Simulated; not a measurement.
```yaml
crystal:
  lattice:
    - [-4.36019, -0.07477, 0.05908]
    - [-0.07477, -4.49768, 0.03314]
    - [-0.05908, -0.03314, 4.51145]
  atoms:
    - { symbol: Ga, position: [0.98868, 0.50578, 0.48960] }
    - { symbol: Ga, position: [0.50515, 0.99563, 0.49317] }
    - { symbol: Ga, position: [0.49404, 0.49489, 0.00178] }
    - { symbol: Ga, position: [0.99055, 0.99728, 0.00622] }
    - { symbol: N, position: [0.26615, 0.74399, 0.24847] }
    - { symbol: N, position: [0.74658, 0.25400, 0.24585] }
    - { symbol: N, position: [0.75203, 0.76571, 0.75927] }
    - { symbol: N, position: [0.25681, 0.24273, 0.75564] }
```

Space group P1; a structure from a database of computed crystals, not necessarily the ambient phase; changed on purpose from its base cell (all atoms moved at random (sigma 0.03 A a component), cell strained at random (sigma 0.03)); not relaxed (largest force 1.8 eV/Å).

All numbers below come from DFT LDA, scalar-relativistic, plane waves, PAW.

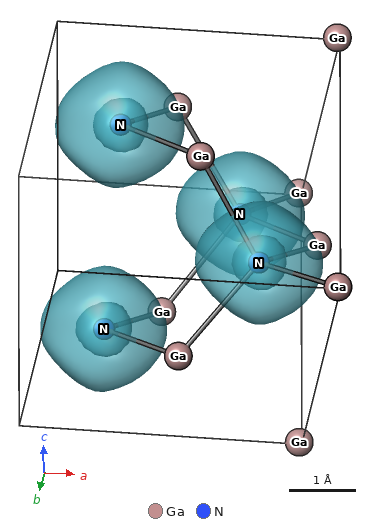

GaN. Isosurface of the electron localisation function at 0.65 (cyan), seen at an oblique angle. Core shells and regions of very low density are left out. Sticks mark near contacts.

In a PAW calculation such maps are meaningful between the atoms, not at the nuclei.

Describe the localisation domains.

Answer. The ELF exceeds this value in four regions wrapped around N (the valence shell of each), counted in one cell of 8 atoms. Any copies at cell faces, edges or corners count once. Profiles from the grid: Ga–N (1.84 Å): the ELF peaks at about 0.85 in the valence shell of N, 0.6 Å from its nucleus, and is about 0.50 at the midpoint. Ga–N (1.88 Å): the ELF peaks at about 0.85 in the valence shell of N, 0.6 Å from its nucleus, and is about 0.50 at the midpoint.

Does the calculation give a band gap?

Answer. It is gapped, with a Kohn–Sham gap of 1.6 eV at the computed k-points (the band edges may lie off the mesh, which would make the gap smaller).

Cost: the LDA single point behind this (8 atoms in its input) needed 28 s (wall time) on 2 threads of Arm Neoverse V1, with a peak memory of 0.55 GiB. The command was `dft run input.yaml --threads 2 --pin off --max-ram 5120MiB --backend cpu --events-out ev --progress --plain --runs-dir out`. The host was shared, and the program was a development build.
